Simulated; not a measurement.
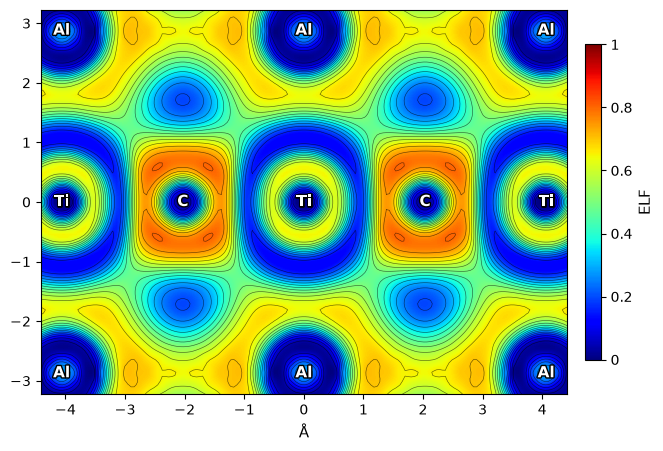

The picture shows: Ti₃AlC. Electron localisation function on the (110) plane of the conventional cell.

Space group Pm-3m; a structure from a database of computed crystals, not necessarily the ambient phase; computed pressure about 10 GPa in this cell.

The calculation used an electronic-structure code, Kohn-Sham DFT of a periodic cell, PBEsol, built-in PAW.

Question: Read the bonding off the picture.

Answer: Atoms in the plane: Ti, Al and C. Ti–C (2.03 Å): the ELF peaks at about 0.75 in the valence shell of C, 0.6 Å from its nucleus, and is about 0.20 at the midpoint. Ti–Al (2.87 Å): the ELF is about 0.40 at the midpoint. The features right at Ti lie inside the PAW spheres, where the map follows smoothed inner orbitals and isn't to be read closely.

Question: Does the calculation give a band gap?

Answer: It is gapless in this calculation (a metal or semimetal).

The PBEsol cell relaxation behind this (5 atoms in its input) took 6.3 s on 2 threads of Arm Neoverse V2, with a peak memory of 0.34 GiB. The host was shared, so the time is rough. The program was a development build.
